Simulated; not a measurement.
# SrAsPt: what the fields show

```
Sr As Pt
1.0
     4.26926    0.00000    0.00000
    -2.13463    3.69729    0.00000
     0.00000    0.00000    8.99659
Sr As Pt
2 2 2
Direct
  0.00000 0.00000 0.50000
  0.00000 0.00000 0.00000
  0.33333 0.66667 0.75000
  0.66667 0.33333 0.25000
  0.33333 0.66667 0.25000
  0.66667 0.33333 0.75000
```

Space group P6₃/mmc; a cell that goes back to a database of computed crystals (as listed there, or changed since), not necessarily the ambient phase.

All numbers below come from an electronic-structure code, DFT r2SCAN, scalar-relativistic, plane waves, PAW.

The density is the valence pseudo-density of a PAW calculation; it isn't the true density close to the nuclei.

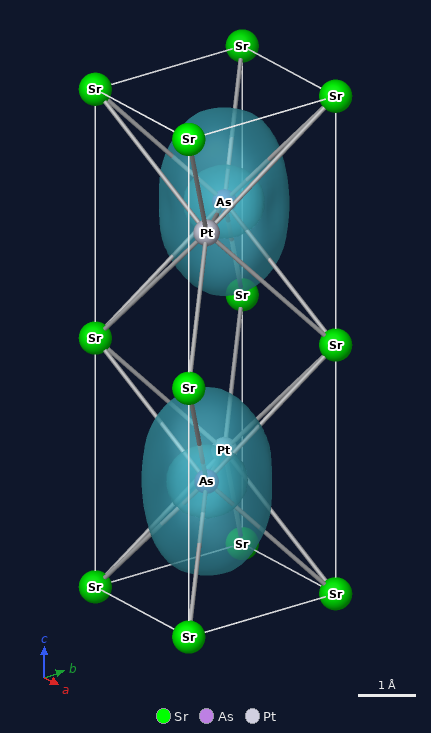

Figure 1. Isosurface of the electron localisation function at 0.55 (cyan), seen slightly off an axis. Core shells and regions of very low density are left out. Sticks mark near contacts.

What do the ELF domains correspond to?

The ELF exceeds this value in two regions wrapped around As (the valence shell of each), counted in one cell of 6 atoms. Any copies at cell faces, edges or corners count once. Profiles from the grid: As–Pt (2.46 Å): the ELF is about 0.40 at the midpoint. Sr–Pt (3.34 Å): the ELF is about 0.15 at the midpoint: no localised pair shows between them.

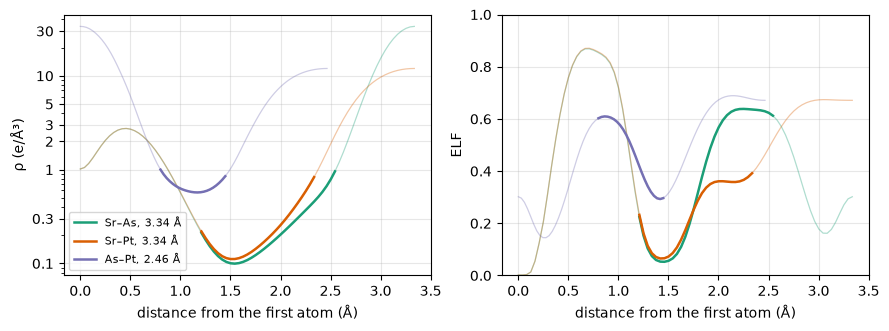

Figure 2. Valence charge density (pseudo) and ELF along straight lines between neighbouring atoms. Thin, pale parts lie inside the atomic spheres.

What can be read from the curves?

Sr–As (3.34 Å): ρ is about 0.11 e/Å³ halfway; the ELF is about 0.15 at the midpoint: no localised pair shows between them.
Sr–Pt (3.34 Å): ρ at the midpoint is about 0.12 e/Å³, with its minimum of 0.11 e/Å³ about 1.5 Å from Sr; the ELF is about 0.15 at the midpoint; no shared electron pair shows on this line.
As–Pt (2.46 Å): ρ is about 0.58 e/Å³ halfway; the ELF is about 0.40 at the midpoint.

Does the calculation give a band gap?

It is metallic or semimetallic at this level of theory: no gap opens.

The r2SCAN cell relaxation behind this (6 atoms in its input) took 41 s (wall time) on 4 threads of Arm Neoverse V1, with a peak memory of 0.95 GiB. The command was `dft run input.yaml --threads 4 --pin off --max-ram 10240MiB --backend cpu --events-out ev --progress --plain --runs-dir out`. The host was shared, and the program was a development build.
